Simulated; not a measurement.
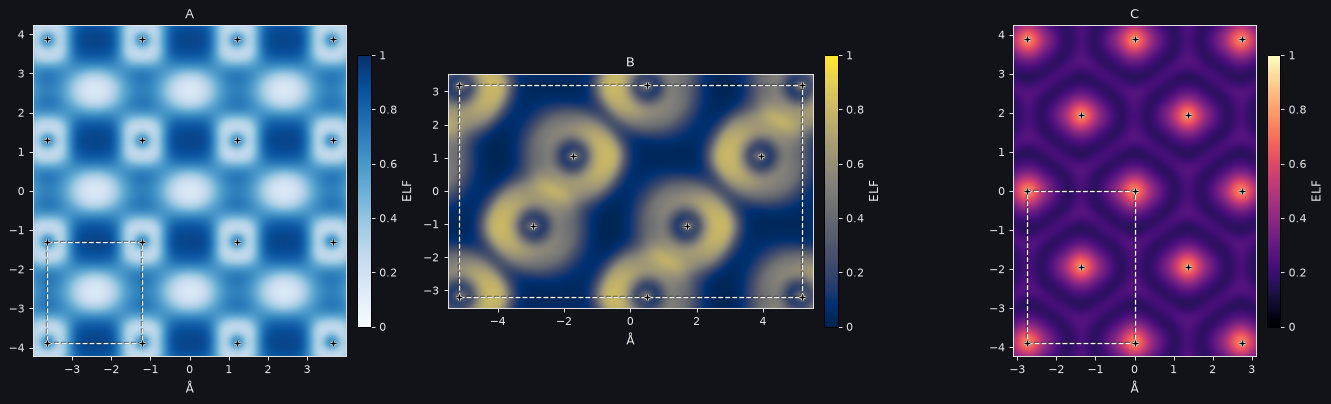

The ELF of 3 systems, each on a plane through atoms (crosses mark nuclei in the plane).

All numbers below come from Kohn-Sham DFT of a periodic cell, HSE06, built-in PAW.

System 1: Si, the (11̄0) plane of the conventional cell. Space group P6/mmm; a cell that goes back to a database of computed crystals (as listed there, or changed since), not necessarily the ambient phase; computed pressure about 6 GPa in this cell.

```cif
data_structure
_symmetry_space_group_name_H-M 'P 1'
_symmetry_Int_Tables_number 1
_cell_length_a 2.5851
_cell_length_b 2.5851
_cell_length_c 2.4330
_cell_angle_alpha 90.000
_cell_angle_beta 90.000
_cell_angle_gamma 120.000
_cell_volume 14.08
loop_
_atom_site_label
_atom_site_type_symbol
_atom_site_fract_x
_atom_site_fract_y
_atom_site_fract_z
_atom_site_occupancy
Si1 Si 0.00000 0.00000 0.00000 1
```

System 2: As, the (110) plane of the conventional cell. Space group R-3m; not relaxed (largest force 0.5 eV/Å); computed pressure about 7 GPa in this cell.

System 3: Ni, the (110) plane of the conventional cell. Space group Im-3m; a cell that goes back to a database of computed crystals (as listed there, or changed since), not necessarily the ambient phase; computed pressure about 8 GPa in this cell; spin-polarised.

Which map belongs to which system?

Panel A is system 1, Si: the plane holds Si. Si–Si (2.43 Å): the ELF peaks at about 0.90 between the atoms. Panel B is system 2, As: the plane holds As. As–As (2.46 Å): the ELF peaks at about 0.75 between the atoms. Panel C is system 3, Ni: the plane holds Ni. Ni–Ni (2.38 Å): the ELF is about 0.25 at the midpoint: no shared electron pair shows on this line.

Cost: 3 timed runs behind this (HSE06 single point) took 6.5 to 29 s of wall time each, on one NVIDIA H100 GPU, with 2 threads of AMD EPYC 7R13 (Zen 3). The hosts were shared with other jobs. The program was a development build.
